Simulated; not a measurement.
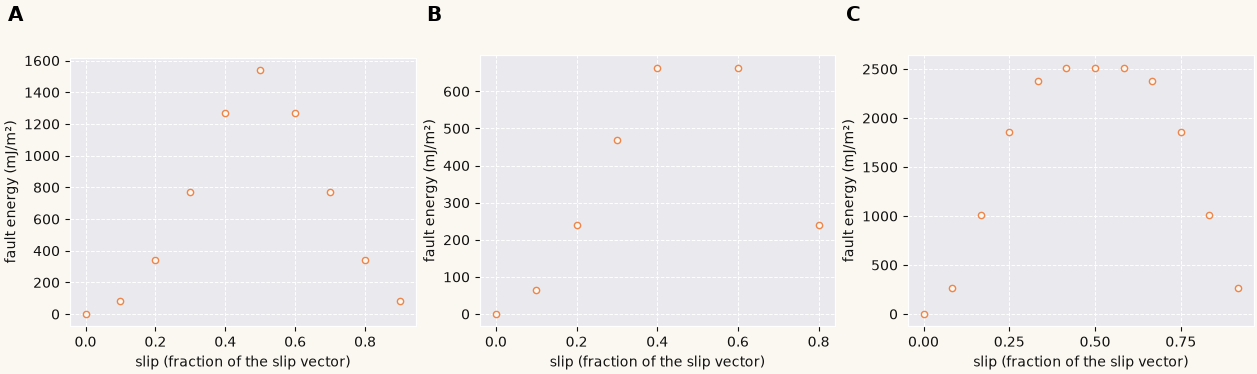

Each panel shows the fault energy against slip for one of these solids: Al₃Cu, P4/mmm (No. 123), 14.6 Å³/atom; Ge, P6_3/mmc (No. 194), 22.8 Å³/atom; Ta₂O₅, Pmmm (No. 47), 13.0 Å³/atom.

How it was computed, with an electronic-structure code: rigid slide of a crystal across a plane by tilting cell vector c, one fault a cell, unrelaxed, by plane-wave density functional theory with PAW datasets, free energies less that of the undisturbed cell; scalar-relativistic. Level: r2SCAN, no spin polarisation.

### Which panel belongs to which solid?

A is Ge (fault energy from 0.0 mJ/m² to 1541.5 mJ/m²); B is Al₃Cu (fault energy from 0.0 mJ/m² to 663.9 mJ/m²); C is Ta₂O₅ (fault energy from 0.0 mJ/m² to 2514.0 mJ/m²).

For Ge, limits of the calculation: narrow smearing for a metal; odd k mesh can miss points on the zone edge.

For Ta₂O₅, limits of the calculation: odd k mesh can miss points on the zone edge.

Cost: 18 of the runs behind this (r2SCAN single point; inputs of 8 to 14 atoms) took 18 s to 1.7 min of wall time each (median 43 s), on 2 threads of virtual AMD Turin (Zen 5). The hosts were shared, so the times are rough. The program was a development build.
